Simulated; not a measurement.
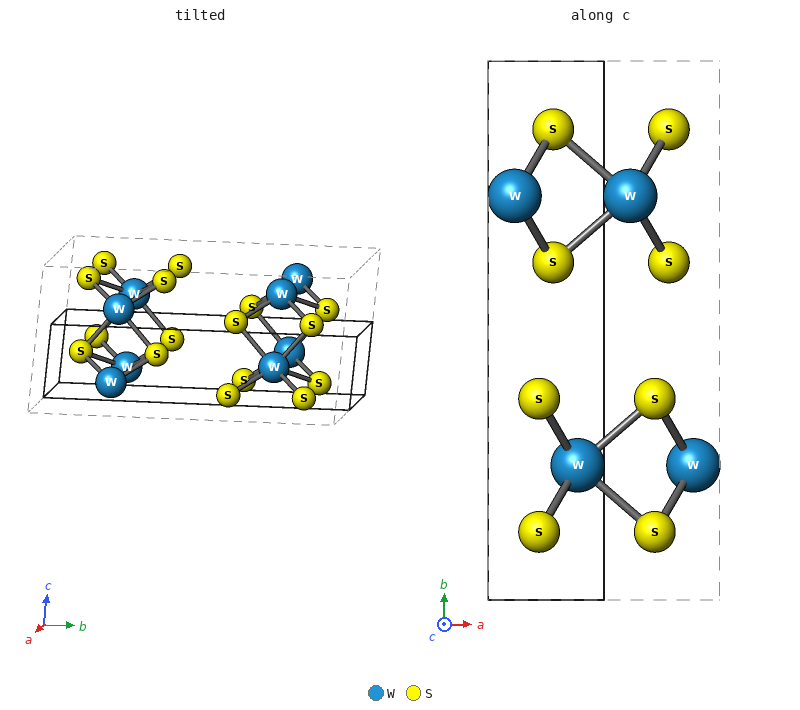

An orthographic ball-and-stick view of the structure, slightly off an axis and along the c axis. The picture spans 2×1×2 cells, one conventional unit cell being drawn with solid lines.

WS2, space group P2_1/m (No. 11), a = 3.15 Å, b = 12.69 Å, c = 3.15 Å, α = 90.00°, β = 120.00°, γ = 90.00°.

Method used: unnamed code, DFT PBEsol, scalar-relativistic, plane waves, PAW. It ran with a basis cut at 420 eV, k-points about 0.25 Å⁻¹ apart, Gaussian smearing of 0.05 eV, no spin polarisation.

Question: Metal or not?

Answer: A semiconductor at this level, with a gap of 1.09 eV on the k-mesh (the true edges may lie between mesh points, so the gap can be somewhat smaller).

Question: Would the cell expand or shrink if it could?

Answer: The computed pressure is 0.2 GPa (compressed: it would expand).

Provenance: a structure as deposited in the Crystallography Open Database. The cell was then strained or its atoms displaced on purpose. It was the input of a calculation with the program.

Time and hardware: the PBEsol single point behind this (6 atoms in its input) needed 9.6 s of wall time on 2 threads of Intel Xeon Platinum 8488C (Sapphire Rapids), with a peak memory of 0.69 GiB. The host was shared, so the time is rough. The program was a development build.
